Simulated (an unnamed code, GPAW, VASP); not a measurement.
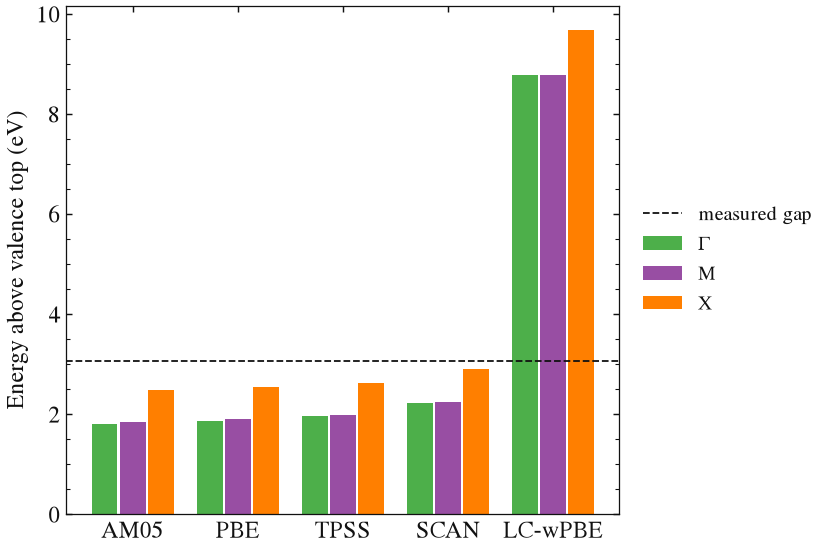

Lowest conduction level at each named k point, counted from the valence-band top at Γ, by several methods on one cell of rutile TiO2, space group P4_2/mnm, 6 atoms in the cell; a = 4.600 Å, c = 2.959 Å (tetragonal axes). All runs are without spin-orbit coupling and carry no moments. The cell is at 4 GPa in PBE. The dashed line is the measured gap, 3.05 eV (arXiv:2112.05953).

```csv
method,program,Γ (eV),M (eV),X (eV)
AM05,VASP,1.80,1.84,2.47
PBE,unnamed code,1.86,1.90,2.53
TPSS,VASP,1.95,1.98,2.62
SCAN,VASP,2.21,2.24,2.89
LC-wPBE,unnamed code,8.77,8.78,9.67
```

> What does r2SCAN50 give? It was run as: r2SCAN50, unnamed-code PAW, 4×4×5 k mesh, 500 eV cutoff, Fermi-Dirac smearing of 0.05 eV (unnamed code).

Exact exchange opens the gap over the semilocal values shown, the highest of which is 2.21 eV (SCAN) at Γ. r2SCAN50 gives 6.82 eV at Γ, 6.81 eV at M and 7.60 eV at X, which is +4.96 eV from PBE at Γ.

> How far does each method lie from the measured gap?

The misses are −1.25 eV for AM05, −1.19 eV for PBE, −1.10 eV for TPSS, −0.84 eV for SCAN, +3.77 eV for r2SCAN50 and +5.72 eV for LC-wPBE. SCAN is closest on these settings. The measured value also holds zero-point and thermal shifts, which these runs lack.

> Does r2SCAN50 shift these levels rigidly from PBE?

The shifts are +4.96 eV at Γ, +4.91 eV at M and +5.07 eV at X: a spread of 0.16 eV on a mean of 4.98 eV, so one shift describes them well.

Settings. AM05: VASP PAW PBE potentials, release 64 (Ti_sv, O), 6×6×9 k mesh, 520 eV cutoff, Fermi-Dirac smearing of 0.05 eV (VASP). PBE: unnamed-code PAW, 10×10×16 k mesh, 420 eV cutoff, Fermi-Dirac smearing of 0.05 eV (unnamed code). TPSS: VASP PAW PBE potentials, release 64 (Ti_sv, O), 6×6×9 k mesh, 520 eV cutoff, Fermi-Dirac smearing of 0.05 eV (VASP). SCAN: VASP PAW PBE potentials, release 64 (Ti_sv, O), 6×6×9 k mesh, 520 eV cutoff, Fermi-Dirac smearing of 0.05 eV (VASP). LC-wPBE: unnamed-code PAW, 4×4×5 k mesh, 420 eV cutoff, Fermi-Dirac smearing of 0.05 eV (unnamed code).

These are six of the 30 methods that were run on this cell. Runs that lie over 0.07 eV from the median of the programs for their method weren't drawn. The runs come from different programs and meshes, which adds differences of its own. The cell is a database's computed one. AM05, TPSS, SCAN, r2SCAN50 and LC-wPBE: the PAW data sets were made with another functional. LDA, GGA and most meta-GGA functionals understate gaps. r2SCAN50 and LC-wPBE: the k mesh is coarse, so the values aren't converged, least of all with exact exchange.

Wall time of the runs with 6 atoms in the input, where recorded: PBE single point in the unnamed code, 15 s on 2 threads; LC-wPBE single point in the unnamed code, 38 s on 2 threads; r2SCAN50 single point in the unnamed code, 43 s on 2 threads. Each time covers all that its run computed. The hosts were shared with other jobs. The unnamed code was a development build.
